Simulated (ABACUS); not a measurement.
## Geometry relaxation of Al (part 2 of 2)

The same run, continued: Al (Fm-3m, 1 atom in the cell); Kohn-Sham DFT of a periodic cell, revTPSS, SG15 ONCV 1.2 PBE, no spin polarisation (ABACUS 3.10.1); cutoff 938.79 eV, 7×7×7 k-mesh, fermi-dirac of 0.05 eV. The structure derives from an entry of the Crystallography Open Database.

Geometry of the input (Å; fractional positions):
```
0.0000  2.0248  2.0248
2.0248  0.0000  2.0248
2.0248  2.0248  0.0000
Al 0.0000  0.0000  0.0000
```

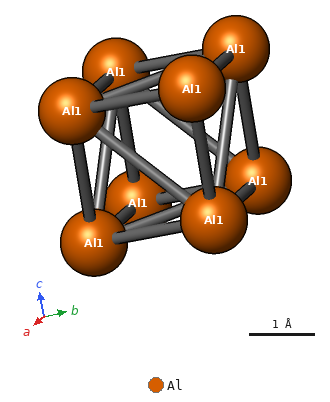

Fig. 1: The geometry at step 6 of the log (ball-and-stick view of the cell of the calculation, seen slightly off an axis; atoms are numbered from 1 in the order of the input).

**The program's output, continued**
```
----------------------------------------------------------
 E_KohnSham     -138.1978057570      -1880.2776093918
 E_Harris       -138.9886765504      -1891.0379585644
 E_Fermi        0.8816117843         11.9949436910
----------------------------------------------------------

 PW ALGORITHM --------------- ION=   1  ELEC=   2--------------------------------

 Density error is 0.00202827612261
                          Error Threshold = 0.000229617412665
----------------------------------------------------------
     Energy           Rydberg                 eV
----------------------------------------------------------
 E_KohnSham     -138.2330548344      -1880.7571976939
 E_Harris       -138.3294489216      -1882.0687065331
 E_Fermi        0.8671388904         11.7980298671
----------------------------------------------------------

 PW ALGORITHM --------------- ION=   1  ELEC=   3--------------------------------

 Density error is 0.000366023493175
                          Error Threshold = 1.84388738419e-05
----------------------------------------------------------
     Energy           Rydberg                 eV
----------------------------------------------------------
 E_KohnSham     -138.2348532912      -1880.7816669549
 E_Harris       -138.2375040676      -1880.8177326169
 E_Fermi        0.8658621333         11.7806586951
----------------------------------------------------------

 PW ALGORITHM --------------- ION=   1  ELEC=   4--------------------------------

 Density error is 1.10503559621e-06
                          Error Threshold = 3.32748630159e-06
----------------------------------------------------------
     Energy           Rydberg                 eV
----------------------------------------------------------
 E_KohnSham     -138.2349033767      -1880.7823484029
 E_Harris       -138.2395407875      -1880.8454436139
 E_Fermi        0.8651444398         11.7708939744
----------------------------------------------------------

 PW ALGORITHM --------------- ION=   1  ELEC=   5--------------------------------

 Density error is 1.90980106964e-08
                          Error Threshold = 1.00457781474e-08
----------------------------------------------------------
     Energy           Rydberg                 eV
----------------------------------------------------------
 E_KohnSham     -138.2349044520      -1880.7823630333
 E_Harris       -138.2347882560      -1880.7807821057
 E_Fermi        0.8651479449         11.7709416637
----------------------------------------------------------

 PW ALGORITHM --------------- ION=   1  ELEC=   6--------------------------------

 Density error is 2.48931460121e-10
                          Error Threshold = 1.73618279058e-10
----------------------------------------------------------
     Energy           Rydberg                 eV
----------------------------------------------------------
 E_KohnSham     -138.2349044581      -1880.7823631152
 E_KS(sigma->0) -138.2348049200      -1880.7810088301
 E_Harris       -138.2348131194      -1880.7811203896
 E_band         -35.6460468076       -484.9893477587
 E_one_elec     -82.8445033226       -1127.1572931673
 E_Hartree      33.8130855191        460.0506300205
 E_xc           -15.4927334902       -210.7894530623
 E_Ewald        -73.7105540881       -1002.8835383360
 E_entropy(-TS) -0.0001990762        -0.0027085701
 E_descf        0.0000000000         0.0000000000
 E_exx          0.0000000000         0.0000000000
 E_Fermi        0.8651481608         11.7709446007
----------------------------------------------------------

 charge density convergence is achieved
 final etot is -1880.7823631 eV
 EFERMI = 11.770944601 eV

 STATE ENERGY(eV) AND OCCUPATIONS    NSPIN == 1
 1/5 kpoint (Cartesian) = 0.0000 0.0000 0.0000 (1037 pws)
       1       -92.1810     0.00583090
       2       -53.6413     0.00583090
       3       -53.6413     0.00583090
       4       -53.6413     0.00583090
       5       0.204739     0.00583090
       6        24.6533        0.00000
       7        24.6533        0.00000
       8        24.6533        0.00000
       9        26.6989        0.00000
      10        26.6989        0.00000

 2/5 kpoint (Cartesian) = 0.035869 0.035869 0.035869 (1007 pws)
       1       -92.1801      0.0466472
       2       -53.6462      0.0466472
       3       -53.6420      0.0466472
       4       -53.6420      0.0466472
       5       0.776329      0.0466472
       6        19.5252    2.07233e-69
       7        23.6637        0.00000
       8        23.6637        0.00000
       9        26.9070        0.00000
      10        28.5353        0.00000

 3/5 kpoint (Cartesian) = 0.071738 0.071738 0.071738 (1029 pws)
       1       -92.1788      0.0466472
       2       -53.6573      0.0466472
       3       -53.6437      0.0466472
       4       -53.6437      0.0466472
       5        2.47603      0.0466472
       6        13.8949    1.66078e-20
       7        22.9472        0.00000
       8        22.9472        0.00000
       9        26.4314        0.00000
      10        26.4314        0.00000

 4/5 kpoint (Cartesian) = 0.10761 0.10761 0.10761 (1038 pws)
       1       -92.1777      0.0466472
       2       -53.6661      0.0466472
       3       -53.6451      0.0466472
       4       -53.6451      0.0466472
       5        5.25862      0.0466472
       6        9.11096      0.0466472
       7        23.1148        0.00000
       8        23.1148        0.00000
       9        24.3509        0.00000
      10        24.3509        0.00000

 5/5 kpoint (Cartesian) = 0.0000 0.0000 0.071738 (1010 pws)
       1       -92.1799      0.0349854
       2       -53.6460      0.0349854
       3       -53.6432      0.0349854
       4       -53.6432      0.0349854
       5       0.966294      0.0349854
       6        21.5482    4.16559e-87
       7        21.6038    1.36879e-87
       8        21.6038    1.36879e-87
       9        25.0650        0.00000
      10        25.9461        0.00000

------------------------------------------------------------------------------------------
 TOTAL-FORCE (eV/Angstrom)
------------------------------------------------------------------------------------------
                       Al1         0.0000000000         0.0000000000         0.0000000000
------------------------------------------------------------------------------------------

----------------------------------------------------------------
 TOTAL-STRESS (KBAR)
----------------------------------------------------------------
        -0.7618788498        -0.0000000000         0.0000000000
         0.0000000000        -0.7618788498         0.0000000000
         0.0000000000        -0.0000000000        -0.7618788498
----------------------------------------------------------------
 TOTAL-PRESSURE: -0.761879 KBAR

 --------------------------------------------
 !FINAL_ETOT_IS -1880.7823631151816244 eV
 --------------------------------------------
```

**File opt.log**
```
      Step          Energy          fmax
FIRE:    0    -1880.771351        0.483304
FIRE:    1    -1880.776974        0.351859
FIRE:    2    -1880.782085        0.111312
FIRE:    3    -1880.665288        0.057472
FIRE:    4    -1880.665312        0.052805
FIRE:    5    -1880.665376        0.043975
FIRE:    6    -1880.665423        0.031401
FIRE:    7    -1880.780944        0.138377
FIRE:    8    -1880.781338        0.113040
FIRE:    9    -1880.781741        0.079003
FIRE:   10    -1880.782158        0.039756
FIRE:   11    -1880.782363        0.007510
```

**Standard output**
```
ABACUS v3.10.1

               Atomic-orbital Based Ab-initio Computation at UStc

 dft_functional readin is: MGGA_X_REVTPSS+MGGA_C_REVTPSS
 dft_functional in pseudopot file is: PBE
 Please make sure this is what you need

%%%%%%%%%%%%%%%%%%%%%%%%%%%%%%%%%%%%%%%%%%%%%%%%%%%%%%%%%%%%%%%%%%%%%%%%%%%%%%%%%%%%%%%%%%%%%%%%%%%%%%%%%
 Warning: the number of valence electrons in pseudopotential > 3 for Al: [Ne] 3s2 3p1
 Pseudopotentials with additional electrons can yield (more) accurate outcomes, but may be less efficient.
 If you're confident that your chosen pseudopotential is appropriate, you can safely ignore this warning.
%%%%%%%%%%%%%%%%%%%%%%%%%%%%%%%%%%%%%%%%%%%%%%%%%%%%%%%%%%%%%%%%%%%%%%%%%%%%%%%%%%%%%%%%%%%%%%%%%%%%%%%%%

 UNIFORM GRID DIM        : 30 * 30 * 30
 UNIFORM GRID DIM(BIG)   : 30 * 30 * 30
func,idMGGA_X_REVTPSS 212
func,idMGGA_C_REVTPSS 241
 ---------------------------------------------------------
 Self-consistent calculations for electrons
 ---------------------------------------------------------
 SPIN    KPOINTS         PROCESSORS  THREADS
 1       20              4           4
 ---------------------------------------------------------
 Use plane wave basis
 ---------------------------------------------------------
 ELEMENT NATOM       XC
 Al      1
 ---------------------------------------------------------
 Initial plane wave basis and FFT box
 ---------------------------------------------------------
 -------------------------------------------
 SELF-CONSISTENT :
 -------------------------------------------
 START CHARGE      : atomic
 ITER       ETOT/eV          EDIFF/eV         DRHO         DKIN
 DA1     -1.88027761e+03   0.00000000e+00   2.5258e-02   7.7467e-01
 DA2     -1.88075720e+03  -4.79588302e-01   2.0283e-03   2.2363e-01
 DA3     -1.88078167e+03  -2.44692610e-02   3.6602e-04   1.7198e-02
 DA4     -1.88078235e+03  -6.81447989e-04   1.1050e-06   3.4998e-03
 DA5     -1.88078236e+03  -1.46304745e-05   1.9098e-08   1.0432e-04
 DA6     -1.88078236e+03  -8.18463948e-08   2.4893e-10   7.9564e-05
----------------------------------------------------------------
 TOTAL-STRESS (KBAR)
----------------------------------------------------------------
        -0.7618788498        -0.0000000000         0.0000000000
         0.0000000000        -0.7618788498         0.0000000000
         0.0000000000        -0.0000000000        -0.7618788498
----------------------------------------------------------------
 TOTAL-PRESSURE: -0.761879 KBAR
```

**Trajectory as extended XYZ (Å, eV, eV/Å), 12 frames, from step=0 to step=11**
```
1
Lattice="0.0000 2.0248 2.0248 2.0248 0.0000 2.0248 2.0248 2.0248 0.0000" Properties=species:S:1:pos:R:3:forces:R:3 step=0 energy=-1880.77135 pressure_GPa=-4.66
Al    0.0000    0.0000    0.0000    0.0000   0.0000   0.0000
1
Lattice="0.0000 2.0150 2.0150 2.0150 0.0000 2.0150 2.0150 2.0150 0.0000" Properties=species:S:1:pos:R:3:forces:R:3 step=1 energy=-1880.77697 pressure_GPa=-3.45
Al    0.0000    0.0000    0.0000    0.0000   0.0000   0.0000
1
Lattice="0.0000 1.9983 1.9983 1.9983 0.0000 1.9983 1.9983 1.9983 0.0000" Properties=species:S:1:pos:R:3:forces:R:3 step=2 energy=-1880.78208 pressure_GPa=-1.12
Al    0.0000    0.0000    0.0000    0.0000   0.0000   0.0000
1
Lattice="0.0000 1.9795 1.9795 1.9795 0.0000 1.9795 1.9795 1.9795 0.0000" Properties=species:S:1:pos:R:3:forces:R:3 step=3 energy=-1880.66529 pressure_GPa=0.59
Al    0.0000    0.0000    0.0000    0.0000   0.0000   0.0000
1
Lattice="0.0000 1.9797 1.9797 1.9797 0.0000 1.9797 1.9797 1.9797 0.0000" Properties=species:S:1:pos:R:3:forces:R:3 step=4 energy=-1880.66531 pressure_GPa=0.55
Al    0.0000    0.0000    0.0000    0.0000   0.0000   0.0000
1
Lattice="0.0000 1.9803 1.9803 1.9803 0.0000 1.9803 1.9803 1.9803 0.0000" Properties=species:S:1:pos:R:3:forces:R:3 step=5 energy=-1880.66538 pressure_GPa=0.45
Al    0.0000    0.0000    0.0000    0.0000   0.0000   0.0000
1
Lattice="0.0000 1.9811 1.9811 1.9811 0.0000 1.9811 1.9811 1.9811 0.0000" Properties=species:S:1:pos:R:3:forces:R:3 step=6 energy=-1880.66542 pressure_GPa=0.32
Al    0.0000    0.0000    0.0000    0.0000   0.0000   0.0000
1
Lattice="0.0000 1.9820 1.9820 1.9820 0.0000 1.9820 1.9820 1.9820 0.0000" Properties=species:S:1:pos:R:3:forces:R:3 step=7 energy=-1880.78094 pressure_GPa=1.42
Al    0.0000    0.0000    0.0000    0.0000   0.0000   0.0000
1
Lattice="0.0000 1.9836 1.9836 1.9836 0.0000 1.9836 1.9836 1.9836 0.0000" Properties=species:S:1:pos:R:3:forces:R:3 step=8 energy=-1880.78134 pressure_GPa=1.16
Al    0.0000    0.0000    0.0000    0.0000   0.0000   0.0000
1
Lattice="0.0000 1.9857 1.9857 1.9857 0.0000 1.9857 1.9857 1.9857 0.0000" Properties=species:S:1:pos:R:3:forces:R:3 step=9 energy=-1880.78174 pressure_GPa=0.81
Al    0.0000    0.0000    0.0000    0.0000   0.0000   0.0000
1
Lattice="0.0000 1.9883 1.9883 1.9883 0.0000 1.9883 1.9883 1.9883 0.0000" Properties=species:S:1:pos:R:3:forces:R:3 step=10 energy=-1880.78216 pressure_GPa=0.41
Al    0.0000    0.0000    0.0000    0.0000   0.0000   0.0000
1
Lattice="0.0000 1.9914 1.9914 1.9914 0.0000 1.9914 1.9914 1.9914 0.0000" Properties=species:S:1:pos:R:3:forces:R:3 step=11 energy=-1880.78236 pressure_GPa=-0.08
Al    0.0000    0.0000    0.0000    0.0000   0.0000   0.0000
```

**Results in brief**

| quantity | value |
| --- | --- |
| outcome | converged |
| space group (tolerance 0.01 Å) | Fm-3m (225) |
| electrons treated | 11 |
| free energy | −1880.7824 eV |
| Fermi energy | 11.771 eV |
| gap on the k-point mesh | none (metallic) |
| pressure | −0.08 GPa |
| final volume | 15.79 Å³ |
| largest force (length of the vector) at the end | under 0.001 eV/Å |
| final cell | a = 2.816 Å, b = 2.816 Å, c = 2.816 Å, α = 60.00°, β = 60.00°, γ = 60.00° |

Hardware: 4 MPI ranks of Intel Xeon Platinum 8259CL (Skylake/Cascade Lake). The host was shared with other jobs.
